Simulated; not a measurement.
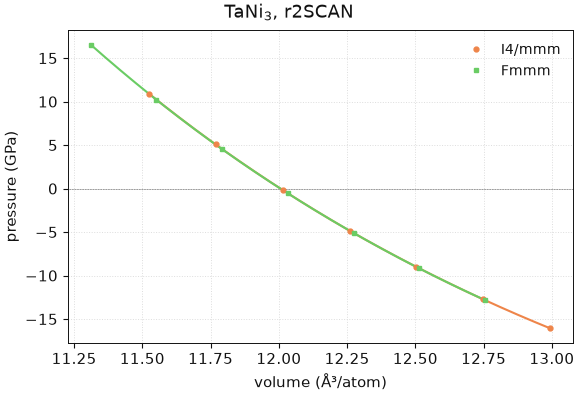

The plot gives the computed pressure against volume, with one curve for each structure, for TaNi₃.

Calculation: plane-wave DFT, collinear spins; energies at scaled volumes of the given cell, shape and fractions fixed, counted from the fit's minimum, third-order Birch-Murnaghan fit. Level: r2SCAN, collinear spin.

```csv
setting,value
occupations,Fermi–Dirac
smearing width,0.05 eV
potentials,built-in PAW
wave cutoff,500 eV
density cutoff,2000 eV
```

Settings that differ: I4/mmm: k mesh 10×10×10; Fmmm: k mesh 8×8×8.

For I4/mmm: how does the pressure vary with volume?

It falls from 10.93 GPa at volume 11.52 Å³/atom to −16.08 GPa at 12.99 Å³/atom, and changes sign near 12.01 Å³/atom.

For Fmmm: read off the course of the pressure.

It falls from 16.55 GPa at volume 11.31 Å³/atom to −12.82 GPa at 12.75 Å³/atom, and changes sign near 12.01 Å³/atom.

Caveats: state may lie high; the atomic fractions, and in a volume scan the shape, are frozen while scaling, which makes layered, chain and framework solids too stiff.

Timing: of two timed runs behind this (r2SCAN equation of state; inputs of 4 atoms), the shorter took 6.8 min of wall time and the longer 7 min, on 2 threads of Arm Neoverse V2. The hosts were shared with other jobs. The program was a development build.
